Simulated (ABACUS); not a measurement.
Ge: band-structure run (part 2 of 3)

Continued. System: Ge (12 atoms in the cell). Method: Kohn-Sham DFT of a periodic cell, LDA, PseudoDojo NC SR 0.4.1 LDA stringent, no spin polarisation (ABACUS 3.10.1); cutoff 1687.11 eV, 4×4×3 k-mesh, fermi-dirac of 0.05 eV. The structure derives from an entry of the Crystallography Open Database.

Geometry of the input (Å; fractional positions):
```
5.9300  0.0000  0.0000
0.0000  5.9300  0.0000
0.0000  0.0000  6.9800
Ge 0.3750  0.1667  0.7500
Ge 0.3333  0.8750  0.5000
Ge 0.6250  0.8333  0.2500
Ge 0.6667  0.1250  0.0000
Ge 0.8750  0.3333  0.5000
Ge 0.8333  0.6250  0.7500
Ge 0.1250  0.6667  0.0000
Ge 0.1667  0.3750  0.2500
Ge 0.5750  0.4250  0.2500
Ge 0.9250  0.9250  0.5000
Ge 0.4250  0.5750  0.7500
Ge 0.0750  0.0750  0.0000
```

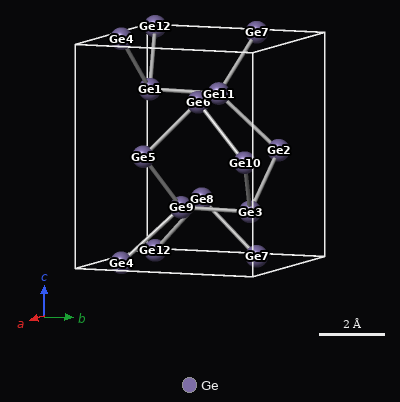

Figure 1. The input geometry (ball-and-stick view of the cell of the calculation, seen slightly off an axis; atoms are numbered from 1 in the order of the input). An atom can appear more than once, as a periodic image.

Output, continued:
```
----------------------------------------------------------
 E_KohnSham     -6706.5896568874     -91247.8334815337
 E_Harris       -6706.5828700671     -91247.7411421069
 E_Fermi        0.8345457110         11.3545769108
----------------------------------------------------------

 PW ALGORITHM --------------- ION=   1  ELEC=   6--------------------------------

 Density error is 8.87607143037e-08
                          Error Threshold = 5.62651603968e-10
----------------------------------------------------------
     Energy           Rydberg                 eV
----------------------------------------------------------
 E_KohnSham     -6706.5896571827     -91247.8334855511
 E_Harris       -6706.5824166365     -91247.7349728665
 E_Fermi        0.8345585188         11.3547511696
----------------------------------------------------------

 PW ALGORITHM --------------- ION=   1  ELEC=   7--------------------------------

 Density error is 1.67867793711e-09
                          Error Threshold = 3.36214826908e-11
----------------------------------------------------------
     Energy           Rydberg                 eV
----------------------------------------------------------
 E_KohnSham     -6706.5896572022     -91247.8334858164
 E_KS(sigma->0) -6706.5896565753     -91247.8334772870
 E_Harris       -6706.5892626627     -91247.8281178312
 E_band         -888.4072812166      -12087.4011692336
 E_one_elec     -5744.2243107702     -78154.1812165970
 E_Hartree      2797.2991412283      38059.2073312120
 E_xc           -650.7307917452      -8853.6466317863
 E_Ewald        -3108.9336946613     -42299.2129515864
 E_entropy(-TS) -0.0000012538        -0.0000170588
 E_descf        0.0000000000         0.0000000000
 E_exx          0.0000000000         0.0000000000
 E_Fermi        0.8345636654         11.3548211935
----------------------------------------------------------

 charge density convergence is achieved
 final etot is -91247.833486 eV
 EFERMI = 11.354821193 eV

 STATE ENERGY(eV) AND OCCUPATIONS    NSPIN == 1
 1/3 kpoint (Cartesian) = 0.0000 0.0000 0.0000 (38603 pws)
       1       -151.460      0.0416667
       2       -151.460      0.0416667
       3       -151.459      0.0416667
       4       -151.459      0.0416667
       5       -151.459      0.0416667
       6       -151.459      0.0416667
       7       -151.459      0.0416667
       8       -151.459      0.0416667
       9       -151.437      0.0416667
      10       -151.437      0.0416667
      11       -151.437      0.0416667
      12       -151.437      0.0416667
      13       -99.1258      0.0416667
      14       -99.1258      0.0416667
      15       -99.1245      0.0416667
      16       -99.1245      0.0416667
      17       -99.1245      0.0416667
      18       -99.1245      0.0416667
      19       -99.1235      0.0416667
      20       -99.1234      0.0416667
      21       -99.1065      0.0416667
      22       -99.1064      0.0416667
      23       -99.1064      0.0416667
      24       -99.1064      0.0416667
      25       -99.1061      0.0416667
      26       -99.1060      0.0416667
      27       -99.1060      0.0416667
      28       -99.1055      0.0416667
      29       -99.0966      0.0416667
      30       -99.0959      0.0416667
      31       -99.0959      0.0416667
      32       -99.0954      0.0416667
      33       -99.0946      0.0416667
      34       -99.0921      0.0416667
      35       -99.0921      0.0416667
      36       -99.0916      0.0416667
      37       -99.0903      0.0416667
      38       -99.0903      0.0416667
      39       -99.0896      0.0416667
      40       -99.0885      0.0416667
      41       -99.0811      0.0416667
      42       -99.0810      0.0416667
      43       -99.0810      0.0416667
      44       -99.0810      0.0416667
      45       -99.0735      0.0416667
      46       -99.0734      0.0416667
      47       -99.0734      0.0416667
      48       -99.0734      0.0416667
      49       -13.5305      0.0416667
      50       -13.5044      0.0416667
      51       -13.5044      0.0416667
      52       -13.4849      0.0416667
      53       -13.4815      0.0416667
      54       -13.4794      0.0416667
      55       -13.4794      0.0416667
      56       -13.4616      0.0416667
      57       -13.4461      0.0416667
      58       -13.4461      0.0416667
      59       -13.4417      0.0416667
      60       -13.4402      0.0416667
      61       -13.4360      0.0416667
      62       -13.4211      0.0416667
      63       -13.3884      0.0416667
      64       -13.3881      0.0416667
      65       -13.3881      0.0416667
      66       -13.3805      0.0416667
      67       -13.3737      0.0416667
      68       -13.3737      0.0416667
      69       -13.3662      0.0416667
      70       -13.3654      0.0416667
      71       -13.3648      0.0416667
      72       -13.3648      0.0416667
      73       -13.3471      0.0416667
      74       -13.3382      0.0416667
      75       -13.3360      0.0416667
      76       -13.3360      0.0416667
      77       -13.3168      0.0416667
      78       -13.3129      0.0416667
      79       -13.3129      0.0416667
      80       -13.2956      0.0416667
      81       -13.2878      0.0416667
      82       -13.2874      0.0416667
      83       -13.2874      0.0416667
      84       -13.2859      0.0416667
      85       -13.2753      0.0416667
      86       -13.2753      0.0416667
      87       -13.2657      0.0416667
      88       -13.2627      0.0416667
      89       -13.2611      0.0416667
      90       -13.2395      0.0416667
      91       -13.2395      0.0416667
      92       -13.2377      0.0416667
      93       -13.2173      0.0416667
      94       -13.2173      0.0416667
      95       -13.2008      0.0416667
      96       -13.2008      0.0416667
      97       -13.1964      0.0416667
      98       -13.1901      0.0416667
      99       -13.1856      0.0416667
     100       -13.1821      0.0416667
     101       -13.1774      0.0416667
     102       -13.1774      0.0416667
     103       -13.1709      0.0416667
     104       -13.1634      0.0416667
     105       -13.1555      0.0416667
     106       -13.1269      0.0416667
     107       -13.1269      0.0416667
     108       -13.1252      0.0416667
     109       -1.66769      0.0416667
     110       0.808832      0.0416667
     111       0.808832      0.0416667
     112        1.50718      0.0416667
     113        2.14420      0.0416667
     114        2.23239      0.0416667
     115        2.23239      0.0416667
     116        4.64935      0.0416667
     117        4.92781      0.0416667
     118        4.92781      0.0416667
     119        5.40381      0.0416667
     120        5.48802      0.0416667
     121        7.09499      0.0416667
     122        7.21017      0.0416667
     123        7.21017      0.0416667
     124        7.58695      0.0416667
     125        7.73031      0.0416667
     126        8.03231      0.0416667
     127        8.03231      0.0416667
     128        8.99253      0.0416667
     129        10.0478      0.0416667
     130        10.0478      0.0416667
     131        10.0504      0.0416667
     132        10.8225      0.0416657
     133        12.3537    8.78883e-11
     134        12.3537    8.78883e-11
     135        12.4211    2.28167e-11
     136        13.3350    2.63180e-19
     137        14.3153    8.04005e-28
     138        14.5726    4.68376e-30
     139        14.7508    1.32633e-31
     140        14.8893    8.31712e-33
     141        15.3597    6.82204e-37
     142        15.3597    6.82204e-37
     143        15.7113    6.02051e-40
     144        15.7113    6.02051e-40
     145        16.7805    3.11149e-49
     146        16.9906    4.65459e-51
     147        17.5579    5.50565e-56
     148        17.5579    5.50565e-56
     149        17.5918    2.79530e-56
     150        17.8477    1.67336e-58
     151        18.2771    3.11829e-62
     152        18.2771    3.11829e-62
     153        18.3427    8.38969e-63
     154        18.7447    2.70263e-66
     155        18.8257    5.35760e-67
     156        18.8257    5.35760e-67
     157        19.4302    3.00518e-72
     158        19.4302    3.00518e-72
     159        19.4704    1.34623e-72
     160        20.2087    5.20135e-79
     161        20.2545    2.07923e-79
     162        20.5056    1.37213e-81
     163        20.5056    1.37213e-81
     164        21.7503        0.00000
     165        21.9852        0.00000

 2/3 kpoint (Cartesian) = 0.042159 0.0000 0.0000 (38616 pws)
       1       -151.460       0.166667
       2       -151.460       0.166667
       3       -151.459       0.166667
       4       -151.459       0.166667
       5       -151.459       0.166667
       6       -151.459       0.166667
       7       -151.459       0.166667
       8       -151.459       0.166667
       9       -151.437       0.166667
      10       -151.437       0.166667
      11       -151.437       0.166667
      12       -151.437       0.166667
      13       -99.1258       0.166667
      14       -99.1258       0.166667
      15       -99.1245       0.166667
      16       -99.1245       0.166667
      17       -99.1245       0.166667
      18       -99.1245       0.166667
      19       -99.1235       0.166667
      20       -99.1234       0.166667
      21       -99.1065       0.166667
      22       -99.1065       0.166667
      23       -99.1064       0.166667
      24       -99.1063       0.166667
      25       -99.1061       0.166667
      26       -99.1060       0.166667
      27       -99.1059       0.166667
      28       -99.1055       0.166667
      29       -99.0966       0.166667
      30       -99.0962       0.166667
      31       -99.0957       0.166667
      32       -99.0953       0.166667
      33       -99.0940       0.166667
      34       -99.0926       0.166667
      35       -99.0921       0.166667
      36       -99.0911       0.166667
      37       -99.0909       0.166667
      38       -99.0904       0.166667
      39       -99.0894       0.166667
      40       -99.0887       0.166667
      41       -99.0811       0.166667
      42       -99.0811       0.166667
      43       -99.0810       0.166667
      44       -99.0810       0.166667
      45       -99.0735       0.166667
      46       -99.0734       0.166667
      47       -99.0734       0.166667
      48       -99.0734       0.166667
      49       -13.5248       0.166667
      50       -13.5062       0.166667
      51       -13.5007       0.166667
      52       -13.4918       0.166667
      53       -13.4841       0.166667
      54       -13.4803       0.166667
      55       -13.4724       0.166667
      56       -13.4687       0.166667
      57       -13.4534       0.166667
      58       -13.4473       0.166667
      59       -13.4393       0.166667
      60       -13.4343       0.166667
      61       -13.4272       0.166667
      62       -13.4172       0.166667
      63       -13.3995       0.166667
      64       -13.3903       0.166667
      65       -13.3874       0.166667
      66       -13.3793       0.166667
      67       -13.3788       0.166667
      68       -13.3697       0.166667
      69       -13.3673       0.166667
      70       -13.3621       0.166667
      71       -13.3609       0.166667
      72       -13.3485       0.166667
      73       -13.3420       0.166667
      74       -13.3391       0.166667
      75       -13.3327       0.166667
      76       -13.3306       0.166667
      77       -13.3178       0.166667
      78       -13.3127       0.166667
      79       -13.3048       0.166667
      80       -13.3002       0.166667
      81       -13.2946       0.166667
      82       -13.2909       0.166667
      83       -13.2846       0.166667
      84       -13.2834       0.166667
      85       -13.2766       0.166667
      86       -13.2754       0.166667
      87       -13.2736       0.166667
      88       -13.2661       0.166667
      89       -13.2529       0.166667
      90       -13.2416       0.166667
      91       -13.2370       0.166667
      92       -13.2361       0.166667
      93       -13.2260       0.166667
      94       -13.2191       0.166667
      95       -13.2058       0.166667
      96       -13.1989       0.166667
      97       -13.1905       0.166667
      98       -13.1883       0.166667
      99       -13.1837       0.166667
     100       -13.1830       0.166667
     101       -13.1824       0.166667
     102       -13.1745       0.166667
     103       -13.1700       0.166667
     104       -13.1696       0.166667
     105       -13.1549       0.166667
     106       -13.1450       0.166667
     107       -13.1274       0.166667
     108       -13.1228       0.166667
     109       -1.42397       0.166667
     110       0.402492       0.166667
     111       0.982636       0.166667
     112        1.11283       0.166667
     113        1.89584       0.166667
     114        2.25008       0.166667
     115        3.19527       0.166667
     116        3.69650       0.166667
     117        4.10963       0.166667
     118        4.68603       0.166667
     119        5.75712       0.166667
     120        6.10904       0.166667
     121        6.68683       0.166667
     122        7.22037       0.166667
     123        7.69582       0.166667
     124        8.11519       0.166667
     125        8.21498       0.166667
     126        8.71330       0.166667
     127        8.91334       0.166667
     128        9.12630       0.166667
     129        9.36193       0.166667
     130        9.65937       0.166667
     131        10.2143       0.166667
     132        10.6327       0.166667
     133        12.4549    4.64432e-11
     134        13.2119    1.23365e-17
     135        13.2664    4.15210e-18
     136        13.5535    1.33162e-20
     137        13.5772    8.29633e-21
     138        14.1318    1.26368e-25
     139        14.6177    7.60744e-30
     140        14.9288    1.50997e-32
     141        15.0687    9.18695e-34
     142        15.2844    1.23123e-35
     143        15.3968    1.29975e-36
     144        15.4337    6.20646e-37
     145        15.7766    6.52380e-40
     146        16.0912    1.20882e-42
     147        16.6275    2.65446e-47
     148        16.8582    2.63284e-49
     149        17.5286    3.95203e-55
     150        17.5982    9.83499e-56
     151        17.8284    9.84324e-58
     152        17.9295    1.30322e-58
     153        18.0507    1.15426e-59
     154        18.4179    7.45683e-63
     155        18.5596    4.38597e-64
     156        19.1161    6.43521e-69
     157        19.1933    1.37261e-69
     158        19.3835    3.06136e-71
     159        20.0816    2.64413e-77
     160        20.4466    1.78563e-80
     161        20.9875    3.57856e-85
     162        21.1552    1.24855e-86
     163        21.1874    6.55768e-87
     164        21.3862        0.00000
     165        21.7068        0.00000
```

The LDA band structure behind this (12 atoms in its input) took 12 min on 4 MPI ranks of Intel Xeon Platinum 8259CL (Skylake/Cascade Lake). The host was shared with other jobs.
